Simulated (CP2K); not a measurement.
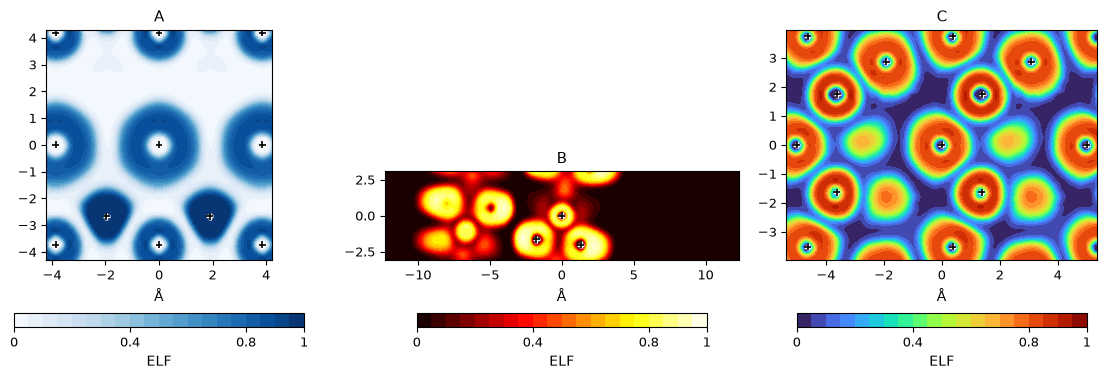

The electron localisation function of 3 systems, each on a plane through atoms (crosses mark nuclei in the plane).

All numbers below come from Kohn-Sham DFT of a periodic cell, PBE, GTH-PBE with UZH-TZVP basis in CP2K.

System 1: WS2, the (111) plane of the conventional cell. Space group P-3m1; a structure from a database of computed crystals, not necessarily the ambient phase.

System 2: HfO2, the (011) plane of the conventional cell. Space group P1; a structure from a database of computed crystals, not necessarily the ambient phase; changed on purpose from its base cell (atoms moved at random by about 0.05 A); not relaxed (largest force 1.2 eV/Å); computed pressure about 4 GPa in this cell.

```
Hf O
1.0
     0.00000    5.00476    0.00000
     0.00000    0.00000    5.03269
     5.21946    0.00000    0.00000
Hf O
4 8
Cartesian
  5.0198 3.6641 3.7182
  2.7782 3.6841 1.2170
  2.4454 1.3584 3.7953
  0.1943 1.3100 1.2622
  3.2763 4.6378 4.4327
  4.5326 4.6598 1.9304
  1.2521 2.6660 2.5159
  1.4413 2.7087 4.9744
  3.9913 2.2802 5.0000
  3.8785 2.2804 2.4541
  0.6482 0.3194 4.3951
  1.8792 0.3641 1.9204
```

System 3: CaHBr, the (010) plane of the conventional cell. Space group P1; changed on purpose from its base cell (atoms moved at random by about 0.05 A); not relaxed (largest force 1.5 eV/Å).

```
Br Ca H
1.0
     3.85800    0.00000    0.00000
     0.00000    3.85800    0.00000
     0.00000    0.00000    7.91100
Br Ca H
2 2 2
Direct
  0.49483 0.00011 0.33509
  0.00419 0.50456 0.66791
  0.49510 0.00638 0.86475
  0.99541 0.50970 0.14130
  0.50189 0.49865 0.00439
  0.98514 0.99797 0.99748
```

> Match each panel to its system.

Panel A is system 3, CaHBr: the plane holds Br, Ca and H. Ca–H (2.16 Å): the ELF climbs to about 1 towards the hydrogen. Panel B is system 1, WS2: the plane holds W and S. W–S (2.41 Å): the ELF peaks at about 0.85 in the valence shell of S, 0.8 Å from its nucleus, and is about 0.50 at the midpoint. Panel C is system 2, HfO2: the plane holds Hf and O. Hf–O (2.04 Å): the ELF peaks at about 0.85 in the valence shell of O, 0.6 Å from its nucleus, and is about 0.25 at the midpoint (no shared electron pair shows on this line).

Time and hardware: 3 timed runs behind this (PBE single point; inputs of 6 to 12 atoms) needed 17 to 37 s of wall time each, on 3 to 8 MPI ranks of Intel Xeon 6975P-C (Granite Rapids). Launch command of the longest: `OMP_NUM_THREADS=1 mpirun -n 3 cp2k.psmp -i ws2_scf.inp -o ws2_scf.out`. The hosts were shared with other jobs.
